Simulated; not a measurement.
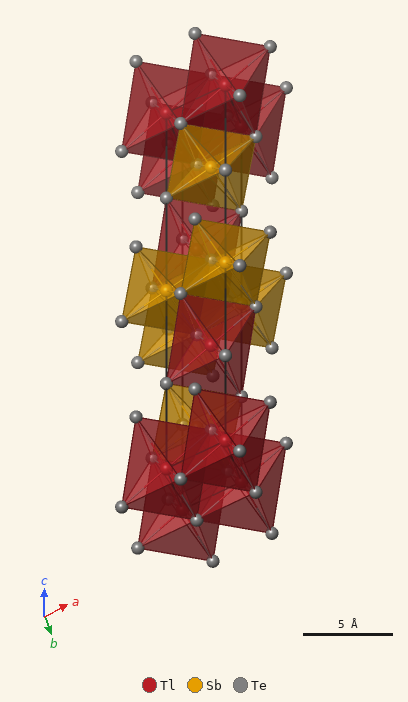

The structure as given in the input (polyhedral view of the cell 3 times as large as that of the calculation, set on its symmetry axes, seen at an oblique angle; polyhedra are completed across the faces of the cell).

**Run report: TlSbTe2, band-structure calculation (part 1 of 2)**

- system: TlSbTe2 (R-3m, 4 atoms in the cell)
- method: DFT, PBE0, plane waves, PAW, no spin polarisation

The structure derives from an entry of the Crystallography Open Database. The geometry comes from this level: r2SCAN. Figures and captions count atoms from 1; the log counts them from 0 in places.

### Output
```
Warning: output.stress: scf.convergence.dr2_threshold = 1e-7 eV (the SCF's general default) is looser than the 4e-10 eV advised for a printed stress (1e-10 eV for each atom of the cell: 4). What an SCF threshold leaves in a stress goes as its square root, and in the free energy as the threshold itself, and one threshold admits the most on a small cell: of the crystals measured, under no hybrid functional and no lock of the moments, on runs that ended without the residual-converged pass, on stresses that held no estimate of that error, the worst erred by over 100 MPa in a component at 1e-7 eV an atom and by under 5 at 1e-10. Set scf.convergence.dr2_threshold to 4e-10 eV or tighter. The threshold is an SCF's pass mark: one that does not reach it within its budget of iterations ends unconverged, or closes short of it on a stop that the run arms, and scf.convergence.dr2_threshold's page says what that costs each kind of run
Warning: output.stress: scf.exx.energy_threshold = 1e-6 eV is looser than the 4e-8 eV advised for a stress under a hybrid functional (1e-8 eV for each atom of the cell: 4). Every SCF of the exchange loop can meet its threshold on dr2 while the loop round them stops early: no threshold on dr2 bounds what that leaves in the stress. Set scf.exx.energy_threshold to 4e-8 eV or tighter. The threshold is the loop's pass mark: a loop that does not reach it within its budget of cycles ends unconverged, and scf.exx.energy_threshold's page has the law
basis.fft_grid_basis auto: the FFT boxes are laid along the combinations [[1, -1, 0], [0, 1, 0], [0, -1, 1]] of the cell's own vectors, 4.469, 8.314 and 4.469 Å long. The dense box has 30×60×30 points. Along the cell's own vectors, as sized, it would have 60×60×60, 4.00 times as many. Of the 12 symmetry operations that the crystal satisfies within crystal.symmetry.tolerance (time reversal apart; of a slab, those that keep its plane) the dense box along the cell's own vectors carries 12, and the one as laid loses 8 of those. basis.fft_grid_basis: typed keeps the cell's own vectors: state it where this run's energies or levels are differenced outside the engine with another run's, or held beside a run that keeps those vectors. Those combinations have planes normal to reciprocal vector 3, as the cell's own vectors have. Each planar average written beside output.write_density, output.write_potential has a row for each plane of the box: 30. The volumetric files lie along those combinations, not along the cell's own vectors: a cube or XSF file states them, and fields.json those of NumPy files.
scf.n_extra_bands = 5 over 30 filled bands (N_el = 60.0): the run solves 35 bands
Engine: dft, x86_64-unknown-linux-gnu
Pseudopotentials: kind: paw
Pseudopotential: Tl, paw, valence charge 13, recommended cutoff 420 eV (normal), Tl.paw
Pseudopotential: Sb, paw, valence charge 15, recommended cutoff 420 eV (normal), Sb.paw
Pseudopotential: Te, paw, valence charge 16, recommended cutoff 420 eV (normal), Te.paw
Functional definition: PBE0
  parameter a = 0.25
  parameter kappa = 0.804
  parameter beta = 0.06672455060314922
  exchange = (1 - a)*pbe_x(kappa = kappa, mu = beta*pi^2/3) + a*exact_x
  correlation = pbe_c(beta = beta)
davidson cushion auto → on  (no smearing: the cushion is to keep the highest requested band from converging to the state above it; pin scf.eigensolver.cushion to override)
Crystal: 4 atoms, lattice volume = 136.704 Å³
Basis set: ecut = 420 eV, 2691 PW (Γ), FFT grids on a1−a2, a2, −a2+a3, exchange–correlation on 60×120×60 points (8 copies of the dense FFT grid, shifted against one another)
Bands: 35, of which v1, the nominal top of the filled ones, is band 30 counted from 1 (29 counted from 0)
Symmetry: 12 space group operations
Space group: R-3m (ITA 166), of the structure as read, at distance tolerance 5.2e-5 Å
k-points: 13 of 64
Non-local potential: Tl, projectors of the file, l = 0: 2, l = 1: 2, l = 2: 2, l = 3: 1
Non-local potential: Sb, projectors of the file, l = 0: 2, l = 1: 2, l = 2: 2, l = 3: 2
Non-local potential: Te, projectors of the file, l = 0: 2, l = 1: 2, l = 2: 2, l = 3: 2
PAW form: soft (Blöchl's): semilocal exchange-correlation on the pseudo side does not see the compensation charge
PAW frozen core: Tl, regenerated for the run's functional, and the local potential with it (the file was generated under x = pbe(κ = 0.804, μ = 0.2195149727645171), c = pbe(β = 0.06672455060314922))
PAW frozen core: Sb, regenerated for the run's functional, and the local potential with it (the file was generated under x = pbe(κ = 0.804, μ = 0.2195149727645171), c = pbe(β = 0.06672455060314922))
PAW frozen core: Te, regenerated for the run's functional, and the local potential with it (the file was generated under x = pbe(κ = 0.804, μ = 0.2195149727645171), c = pbe(β = 0.06672455060314922))
PAW one-centre angular grid: Tl, 590 points (default); XC on 64 Gauss nodes
PAW one-centre angular grid: Sb, 590 points (default); XC on 64 Gauss nodes
PAW one-centre angular grid: Te, 590 points (default); XC on 64 Gauss nodes
Initial density: superposition of atomic densities (neutral atoms: chi_scale 0, normalization atom), corrected by the library's trained network
Initial wavefunctions: pseudopotential atomic-orbital guess
Functional: x = pbe(κ = 0.804, μ = 0.2195149727645171), c = pbe(β = 0.06672455060314922), warm-up for x = 0.75 pbe(κ = 0.804, μ = 0.2195149727645171) + 0.25 exact, c = pbe(β = 0.06672455060314922)
SCF iter   1: F=—  HF=-31889.494982 eV  |F-HF|=—  |Δ(HF+E_count)|=         —  Δρ=1.10e-3  dr2=3.87e-3  ethr=1.77e-3  ⟨swp⟩=7.7  Hψ=1848  notcnv=0
preconditioner: auto → none  [insulator: Δε(μ)=0.137 eV  Ē_g=9.656 eV  n_scr=28 (ndim 8)  ℏωp=17.4 eV  f_vac=0.028]
SCF iter   2: F=—  HF=-31889.496285 eV  |F-HF|=—  |Δ(HF+E_count)|=   1.30e-3  Δρ=6.14e-4  dr2=2.49e-3  ethr=6.45e-6  ⟨swp⟩=4.9  Hψ=1555  notcnv=0  defer=2
SCF iter   3: F=—  HF=-31889.495925 eV  |F-HF|=—  |Δ(HF+E_count)|=   3.61e-4  Δρ=2.90e-4  dr2=3.70e-4  ethr=4.15e-6  ⟨swp⟩=3.6  Hψ=1128  notcnv=0  defer=1
iter 4 solved again at ethr=4.10e-8 eV; its pass at ethr=6.16e-7 eV (dr2=2.46e-5 eV) is discarded
SCF iter   4: F=—  HF=-31889.495950 eV  |F-HF|=—  |Δ(HF+E_count)|=   2.56e-5  Δρ=1.70e-4  dr2=2.46e-5  ethr=4.10e-8  ⟨swp⟩=3.1  Hψ=2113  notcnv=0
SCF iter   5: F=-31889.496019 eV  HF=-31889.496013 eV  |F-HF|=5.95e-6  |Δ(HF+E_count)|=   6.21e-5  Δρ=4.86e-5  dr2=1.76e-6  ethr=4.10e-8  ⟨swp⟩=3.5  Hψ=1206  notcnv=0
SCF 1 stopped early in 5 iterations: F = -31889.496019 eV  dr2 = 1.76e-6
  greatest PAW one-centre occupation: 0.998 electrons in one spin orbital (limit 2), on the Te atom at site 3 (counted from 0), in its partial waves of l = 2
Initial density: handed on by an earlier stage of this run
Initial wavefunctions: those handed on with the density
Functional: x = 0.75 pbe(κ = 0.804, μ = 0.2195149727645171) + 0.25 exact, c = pbe(β = 0.06672455060314922)
Frozen-core exchange: fock
SCF iter   1: F=—  HF=-31900.446358 eV  |F-HF|=—  |Δ(HF+E_count)|=         —  Δρ=4.28e-3  dr2=3.77e-2  ethr=2.93e-8  ⟨swp⟩=10.7  Hψ=2990  notcnv=0
preconditioner: auto → none  [insulator: Δε(μ)=0.844 eV  Ē_g=11.756 eV  n_scr=28 (ndim 8)  ℏωp=17.4 eV  f_vac=0.028]
SCF iter   2: F=—  HF=-31900.438307 eV  |F-HF|=—  |Δ(HF+E_count)|=   8.05e-3  Δρ=1.76e-3  dr2=1.72e-2  ethr=2.93e-8  ⟨swp⟩=7.3  Hψ=2479  notcnv=0  defer=1
SCF iter   3: F=—  HF=-31900.435716 eV  |F-HF|=—  |Δ(HF+E_count)|=   2.59e-3  Δρ=1.09e-3  dr2=6.65e-3  ethr=2.93e-8  ⟨swp⟩=7.2  Hψ=2298  notcnv=0
SCF iter   4: F=—  HF=-31900.453142 eV  |F-HF|=—  |Δ(HF+E_count)|=   1.74e-2  Δρ=1.26e-3  dr2=3.85e-3  ethr=2.93e-8  ⟨swp⟩=6.8  Hψ=2181  notcnv=0  defer=3
SCF iter   5: F=—  HF=-31900.452253 eV  |F-HF|=—  |Δ(HF+E_count)|=   8.90e-4  Δρ=5.41e-4  dr2=7.26e-4  ethr=2.93e-8  ⟨swp⟩=4.9  Hψ=1726  notcnv=0
SCF iter   6: F=—  HF=-31900.452827 eV  |F-HF|=—  |Δ(HF+E_count)|=   5.74e-4  Δρ=2.64e-4  dr2=2.30e-4  ethr=2.93e-8  ⟨swp⟩=5.1  Hψ=1661  notcnv=0
SCF iter   7: F=—  HF=-31900.452768 eV  |F-HF|=—  |Δ(HF+E_count)|=   5.88e-5  Δρ=4.69e-5  dr2=1.01e-5  ethr=2.93e-8  ⟨swp⟩=4.5  Hψ=1393  notcnv=0
SCF iter   8: F=-31900.452798 eV  HF=-31900.452803 eV  |F-HF|=5.50e-6  |Δ(HF+E_count)|=   3.54e-5  Δρ=3.52e-5  dr2=7.10e-6  ethr=6.11e-9  ⟨swp⟩=4.8  Hψ=1426  notcnv=0  defer=1
SCF 2 stopped early in 8 iterations: F = -31900.452798 eV  dr2 = 7.10e-6
  Residual-converged pass: ⟨swp⟩=4.0  Hψ=1357  notcnv=0  max |occ|·‖R‖ = 6.4e-6 eV (tolerance 6.7e-6 eV)  dr2=7.04e-6  dr2_onsite=1.82e-7  max |Δocc| = 0.0e0
hybrid outer 1: dexx = +2.126e-2 eV, tail = 1.63e-4 eV
Frozen-core exchange: fock
SCF iter   1: F=—  HF=-31900.452423 eV  |F-HF|=—  |Δ(HF+E_count)|=         —  Δρ=5.20e-5  dr2=6.39e-6  ethr=1.36e-6  ⟨swp⟩=2.5  Hψ=1008  notcnv=0
preconditioner: auto → none  [insulator: Δε(μ)=0.896 eV  Ē_g=11.722 eV  n_scr=28 (ndim 8)  ℏωp=17.4 eV  f_vac=0.028]
SCF iter   2: F=—  HF=-31900.452422 eV  |F-HF|=—  |Δ(HF+E_count)|=   6.86e-7  Δρ=1.66e-5  dr2=5.30e-7  ethr=1.00e-8  ⟨swp⟩=4.2  Hψ=1482  notcnv=0
SCF iter   3: F=—  HF=-31900.452424 eV  |F-HF|=—  |Δ(HF+E_count)|=   1.54e-6  Δρ=7.09e-6  dr2=1.44e-7  ethr=2.72e-10  ⟨swp⟩=4.8  Hψ=1535  notcnv=0  defer=2
SCF iter   4: F=—  HF=-31900.452424 eV  |F-HF|=—  |Δ(HF+E_count)|=   3.04e-8  Δρ=1.67e-6  dr2=5.54e-9  ethr=1.77e-10  ⟨swp⟩=3.2  Hψ=1113  notcnv=0
SCF iter   5: F=—  HF=-31900.452424 eV  |F-HF|=—  |Δ(HF+E_count)|=   2.92e-8  Δρ=9.13e-7  dr2=1.51e-9  ethr=2.71e-12  ⟨swp⟩=5.5  Hψ=1748  notcnv=0  defer=2
SCF iter   6: F=-31900.452424 eV  HF=-31900.452424 eV  |F-HF|=2.18e-11  |Δ(HF+E_count)|=  4.69e-10  Δρ=1.48e-7  dr2=1.94e-10  ethr=2.25e-12  ⟨swp⟩=3.2  Hψ=1133  notcnv=0
SCF 3 converged in 6 iterations: F = -31900.452424 eV  dr2 = 1.94e-10
  Residual-converged pass: ⟨swp⟩=3.0  Hψ=1195  notcnv=0  max |occ|·‖R‖ = 3.6e-7 eV (tolerance 3.7e-7 eV)  dr2=1.95e-10  dr2_onsite=4.20e-12  max |Δocc| = 0.0e0
```

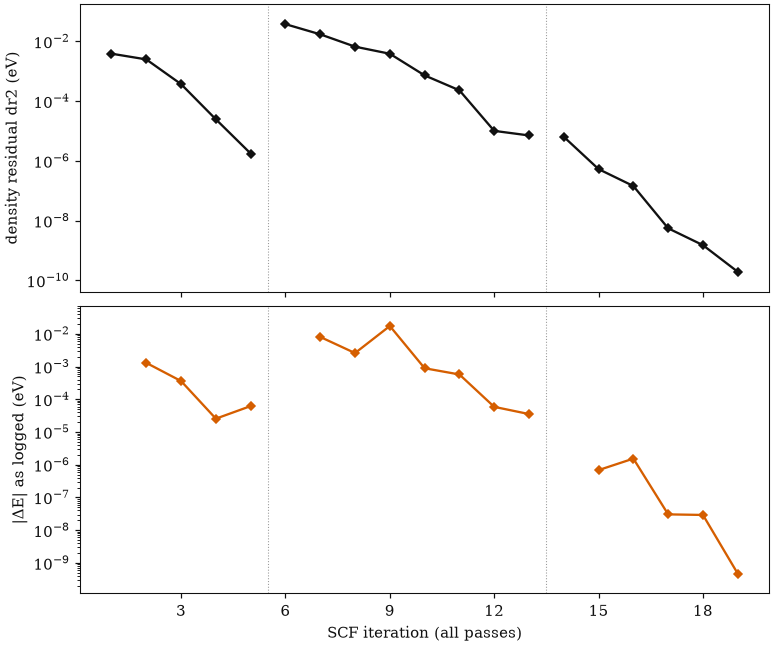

Convergence of the self-consistent field: density residual dr2 and size of the energy change against the SCF iteration. The run starts with a semilocal functional; after that each stretch between dotted lines is one SCF of the hybrid functional between two exact rebuilds of the exchange operator by the outer loop. Early passes are stopped at a loose threshold. The passes take 5, 8 and 6 iterations.

```
hybrid outer 2: dexx = +1.702e-6 eV, tail = 1.78e-8 eV, Δε = 4.33e-3 eV (about 8.80e-5 eV left of the loop's levels), ΔF = 1.37e-3 eV/Å (tail 3.86e-4)
NSCF: frozen V_eff on 8 k-points
hybrid SCF converged: 2 outer / 14 inner (+5 warm-up), last move |dexx| = 1.70e-6 eV, tail = 1.78e-8 eV
Stability not checked: this state was not tested for a lower state beside it, because the functional holds exact exchange (a hybrid, or Hartree-Fock), whose exchange loop this test does not read (fock_operator; see scf.lower_state_search)
Free energy (F): -31900.452423 eV
Frozen-core exchange: fock
Harris-Foulkes:  -31900.452423 eV  (|F-HF|=2.18e-11)
Internal energy: -31900.452423 eV  (E = F + TS)
E sigma→0 (E₀):  -31900.452423 eV
Fermi energy:    7.875713 eV
--- Per-component energies (eV) ---
  E_band       = -883.854954
  E_kinetic    = 898.076756
  E_local      = -5407.608720  (includes V_loc(G=0)·N_el)
  E_nonlocal   = 54.495003
  E_hartree    = 2841.704322
  E_xc         = -475.584880
  E_vxc        = -344.838713  (∫ρ·V_xc dr)
  E_exx        = -182.972262  (= α·E_x^exact, valence–valence)
  E_paw        = -24032.876605  (= ΣΔE_a)
  E_vpaw       = -1401.443251  (= ΣTr[D̂ρ^β])
  E_aug_tail   = -0.000344  (compensation charges beyond the density's cutoff)
  E_ewald      = -5595.930241
  E_core_change = 0.244546  (= ΣΔE_core)
  E_smearing   = -0.000000  (= −TS)
  E_closure    = 0.000000  (closes the sum)
  Σ components = -31900.452423   (vs F -31900.452423, Δ=3.64e-12)
--- Forces (eV/Å), atoms counted from 1 ---
  atom   1  Tl    -0.00000000     0.00000000     0.00000000
  atom   2  Sb    -0.00000000     0.00000000     0.00000000
  atom   3  Te     0.00000000     0.00000000    -0.17367912
  atom   4  Te    -0.00000000    -0.00000000     0.17367912
  max |Σ_I F_I| component: 7.65e-29 eV/Å
--- Stress (GPa, compression-positive) ---
       -0.659483       0.000000       0.000000
        0.000000      -0.659483      -0.000000
        0.000000      -0.000000      -0.545258
  P = ⅓ Tr σ = -0.6214 GPa (-6.214 kbar)
--- Band table (eV; the first three rows and the last of 13) ---
```

The PBE0 single point behind this (4 atoms in its input) needed 2.9 min on 2 threads of Intel Xeon Platinum 8488C (Sapphire Rapids). Command: `dft run input.yaml --threads 2 --pin off --max-ram 2211MiB --backend cpu --events-out ev --progress --plain --runs-dir out`. The host was shared with other jobs. The program was a development build.
